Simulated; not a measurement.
**Two runs on Si**

System: Si (P6₃/mmc, 4 atoms in the cell).
Method of run A: DFT PBEsol, scalar-relativistic, plane waves, PAW, no spin polarisation.

The structure derives from a Materials Project entry. Text and figures count atoms from 1; the logs count them from 0 in places.

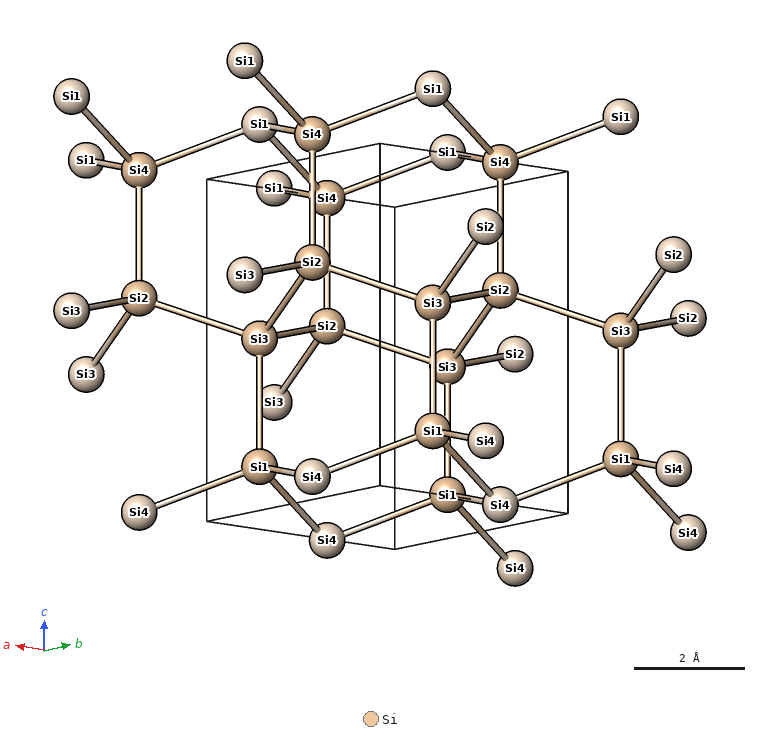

**Figure 1.** The structure (ball-and-stick view of the cell of the calculation, repeated 2 × 2 × 1, seen at an oblique angle; neighbours outside the cell are drawn fainter; atoms are numbered from 1 in the order of the input). Near neighbours in the crystal (not all of them lie inside the picture): Si has 4 Si at 2.36 to 2.46 Å.

## Input, run A
```yaml
crystal:
  lattice:
    - [3.8313174605, 0.0, 0.0]
    - [-1.9156587303, 3.3180182508, 0.0]
    - [0.0, 0.0, 6.5859268802]
  atoms:
    - { symbol: Si, position: [0.3333333333, 0.6666666667, 0.0630095] }
    - { symbol: Si, position: [0.6666666667, 0.3333333333, 0.5630095] }
    - { symbol: Si, position: [0.3333333333, 0.6666666667, 0.4369905] }
    - { symbol: Si, position: [0.6666666667, 0.3333333333, 0.9369905] }
basis:
  ecutwfc: 420
kpoints:
  mp_grid: { grid: [12, 12, 6] }
hamiltonian:
  xc: pbesol
scf:
  occupations: { method: gaussian, width: 0.03 }
output:
  forces: true
  stress: true
  eigenvalues: true
```

Launched with:
```bash
dft run input.yaml --threads 1 --pin off --max-ram 2560MiB --backend cpu --events-out ev --progress --plain --runs-dir out
```

Hardware: 1 thread of AMD EPYC (Zen 3), 32 GiB of memory available, shared host.

## Output, shortened to warnings, some set-up lines, iterations and results (run A)
```
Basis set: ecut = 420 eV, 1631 PW (Γ), exchange–correlation on 54×54×90 points (8 copies of the dense FFT grid, shifted against one another)
Symmetry: 24 space group operations
k-points: 76 of 864
Initial density: superposition of atomic densities (neutral atoms: chi_scale 0, normalization atom), corrected by the library's trained network
[...]
SCF iter   1: F=—  HF=-2485.839558 eV  |F-HF|=—  |Δ(HF+E_count)|=         —  Δρ=2.90e-3  dr2=8.99e-3  ethr=1.77e-3  ⟨swp⟩=6.5  Hψ=6737  notcnv=0
SCF iter   2: F=—  HF=-2485.838150 eV  |F-HF|=—  |Δ(HF+E_count)|=   1.41e-3  Δρ=1.10e-3  dr2=1.06e-3  ethr=5.62e-5  ⟨swp⟩=2.3  Hψ=2103  notcnv=0
SCF iter   3: F=—  HF=-2485.838110 eV  |F-HF|=—  |Δ(HF+E_count)|=   3.92e-5  Δρ=1.68e-4  dr2=1.34e-5  ethr=6.63e-6  ⟨swp⟩=2.2  Hψ=1532  notcnv=0
SCF iter   4: F=—  HF=-2485.838136 eV  |F-HF|=—  |Δ(HF+E_count)|=   2.52e-5  Δρ=1.44e-5  dr2=1.39e-7  ethr=8.37e-8  ⟨swp⟩=2.8  Hψ=1602  notcnv=0
SCF iter   5: F=-2485.838136 eV  HF=-2485.838136 eV  |F-HF|=3.29e-9  |Δ(HF+E_count)|=   4.57e-9  Δρ=3.45e-6  dr2=6.04e-9  ethr=8.68e-10  ⟨swp⟩=2.8  Hψ=1596  notcnv=0
SCF iter   6: F=-2485.838136 eV  HF=-2485.838136 eV  |F-HF|=1.82e-11  |Δ(HF+E_count)|=   3.95e-9  Δρ=6.14e-7  dr2=2.52e-10  ethr=3.77e-11  ⟨swp⟩=1.5  Hψ=2969  notcnv=0
SCF 1 converged in 6 iterations: F = -2485.838136 eV  dr2 = 2.52e-10
SCF converged after 6 iterations
Free energy (F): -2485.838136 eV
Harris-Foulkes:  -2485.838136 eV  (|F-HF|=1.82e-11)
Internal energy: -2485.838136 eV  (E = F + TS)
E sigma→0 (E₀):  -2485.838136 eV
Fermi energy:    6.222777 eV
--- Per-component energies (eV) ---
  E_band       = 12.222762
  E_kinetic    = 158.313985
  E_local      = -115.813290  (includes V_loc(G=0)·N_el)
  E_nonlocal   = 103.119118
  E_hartree    = 30.901379
  E_xc         = -217.376451
  E_vxc        = -185.604278  (∫ρ·V_xc dr)
  E_paw        = -1995.455477  (= ΣΔE_a)
  E_vpaw       = -9.595509  (= ΣTr[D̂ρ^β])
  E_aug_tail   = 0.000023  (compensation charges beyond the density's cutoff)
  E_ewald      = -449.653666
  E_core_change = 0.126243  (= ΣΔE_core)
  E_smearing   = -0.000000  (= −TS)
  E_closure    = -0.000000  (closes the sum)
  Σ components = -2485.838136   (vs F -2485.838136, Δ=0.00e0)
--- Forces (eV/Å), atoms counted from 1 ---
  atom   1  Si    -0.00000000     0.00000000     0.27945565
  atom   2  Si     0.00000000    -0.00000000     0.27945565
  atom   3  Si    -0.00000000     0.00000000    -0.27945565
  atom   4  Si     0.00000000    -0.00000000    -0.27945565
  max |Σ_I F_I| component: 5.55e-17 eV/Å
--- Stress (GPa, compression-positive) ---
       -1.176808      -0.000000      -0.000000
       -0.000000      -1.176808       0.000000
       -0.000000       0.000000      -8.439464
  P = ⅓ Tr σ = -3.5977 GPa (-35.977 kbar)
```

For run B the input was changed thus:
```diff
-  mp_grid: { grid: [12, 12, 6] }
+  mp_grid: { grid: [12, 11, 7] }
+  max_iter: 80
```

What does this change do to the results?

The free energy of run B is 0.01 meV per atom lower, which comes mainly from the change of mesh; a solver setting shouldn't move a converged energy. The number of SCF iterations is the same. The irreducible k-points go from 76 to 268. On the same kind of shared host run B took about 2.3 times as long.

## Output, shortened to warnings, some set-up lines, iterations and results (run B)
```
Warning: crystal.symmetry: narrowed to the stabiliser of the k-point mesh — unitary ops 24 → 4; excluded 20 operations that carry a point of the 12×11×7 mesh (shift [0, 0, 0]) off the mesh (the run samples exactly the mesh kpoints.mp_grid names, as under crystal.symmetry.detect: false, and its converged state has the mesh's symmetry, not the crystal's; ε∞, the Born charges and the force constants …
Basis set: ecut = 420 eV, 1631 PW (Γ), exchange–correlation on 54×54×90 points (8 copies of the dense FFT grid, shifted against one another)
Symmetry: 4 space group operations
k-points: 268 of 924
Initial density: superposition of atomic densities (neutral atoms: chi_scale 0, normalization atom), corrected by the library's trained network
[...]
SCF iter   1: F=—  HF=-2485.839605 eV  |F-HF|=—  |Δ(HF+E_count)|=         —  Δρ=2.90e-3  dr2=9.00e-3  ethr=1.77e-3  ⟨swp⟩=6.5  Hψ=23938  notcnv=0
SCF iter   2: F=—  HF=-2485.838186 eV  |F-HF|=—  |Δ(HF+E_count)|=   1.42e-3  Δρ=1.10e-3  dr2=1.06e-3  ethr=5.62e-5  ⟨swp⟩=2.4  Hψ=7450  notcnv=0
SCF iter   3: F=—  HF=-2485.838147 eV  |F-HF|=—  |Δ(HF+E_count)|=   3.91e-5  Δρ=1.68e-4  dr2=1.33e-5  ethr=6.63e-6  ⟨swp⟩=2.2  Hψ=5399  notcnv=0
SCF iter   4: F=—  HF=-2485.838174 eV  |F-HF|=—  |Δ(HF+E_count)|=   2.65e-5  Δρ=1.39e-5  dr2=1.27e-7  ethr=8.33e-8  ⟨swp⟩=2.9  Hψ=5723  notcnv=0
SCF iter   5: F=-2485.838174 eV  HF=-2485.838174 eV  |F-HF|=2.06e-9  |Δ(HF+E_count)|=   4.17e-9  Δρ=2.93e-6  dr2=4.95e-9  ethr=7.95e-10  ⟨swp⟩=2.9  Hψ=5747  notcnv=0
SCF iter   6: F=-2485.838174 eV  HF=-2485.838174 eV  |F-HF|=2.32e-11  |Δ(HF+E_count)|=   2.78e-9  Δρ=5.81e-7  dr2=2.53e-10  ethr=3.10e-11  ⟨swp⟩=1.8  Hψ=10661  notcnv=0
SCF 1 converged in 6 iterations: F = -2485.838174 eV  dr2 = 2.53e-10
SCF converged after 6 iterations
Free energy (F): -2485.838174 eV
Harris-Foulkes:  -2485.838174 eV  (|F-HF|=2.32e-11)
Internal energy: -2485.838174 eV  (E = F + TS)
E sigma→0 (E₀):  -2485.838174 eV
Fermi energy:    6.232432 eV
--- Per-component energies (eV) ---
  E_band       = 12.222626
  E_kinetic    = 158.313806
  E_local      = -115.813273  (includes V_loc(G=0)·N_el)
  E_nonlocal   = 103.119331
  E_hartree    = 30.901266
  E_xc         = -217.376488
  E_vxc        = -185.604304  (∫ρ·V_xc dr)
  E_paw        = -1995.455416  (= ΣΔE_a)
  E_vpaw       = -9.595444  (= ΣTr[D̂ρ^β])
  E_aug_tail   = 0.000023  (compensation charges beyond the density's cutoff)
  E_ewald      = -449.653666
  E_core_change = 0.126243  (= ΣΔE_core)
  E_smearing   = -0.000000  (= −TS)
  E_closure    = -0.000000  (closes the sum)
  Σ components = -2485.838174   (vs F -2485.838174, Δ=0.00e0)
--- Forces (eV/Å), atoms counted from 1 ---
  atom   1  Si    -0.00001645    -0.00006823     0.27906376
  atom   2  Si     0.00001645     0.00006823     0.27906376
  atom   3  Si    -0.00001645    -0.00006823    -0.27906376
  atom   4  Si     0.00001645     0.00006823    -0.27906376
  max |Σ_I F_I| component: 5.55e-17 eV/Å
--- Stress (GPa, compression-positive) ---
       -1.180299      -0.003230       0.000000
       -0.003230      -1.177523       0.000000
        0.000000       0.000000      -8.434566
  P = ⅓ Tr σ = -3.5975 GPa (-35.975 kbar)
```

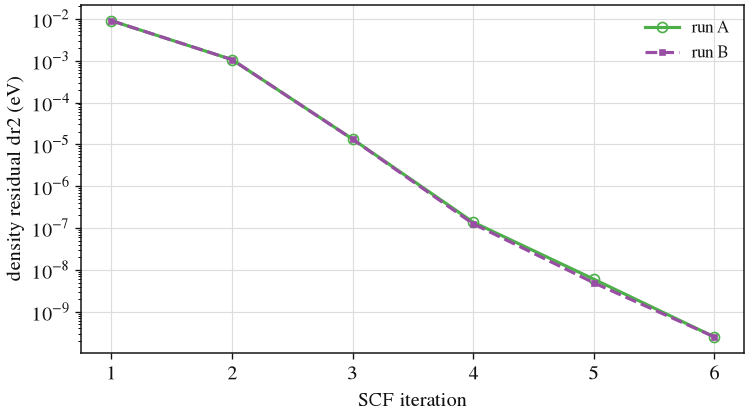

**Figure 2.** Convergence of the two runs: density residual dr2 against the SCF iteration. Run A takes 6 iterations in all, and run B takes 6.

## The two runs side by side

```csv
quantity,run A,run B
outcome,converged,converged
free energy per atom (eV),−621.4595,−621.4595
gap on the mesh (eV),0.52,0.54
pressure (GPa),−3.60,−3.60
largest force (eV/Å),0.279,0.279
SCF iterations,6,6
irreducible k-points,76,268
plane waves at Γ,1631,1631
wall time (shared host),6.8 s,16 s
```

For run B: The input was spoiled on purpose: a mesh that breaks the symmetry (`kpoints.mp_grid.grid`). It hardly changed the energy here: the run converged to that of the sound run within 1 meV per atom. Warnings: the k-point mesh lowers the symmetry that the run can use.
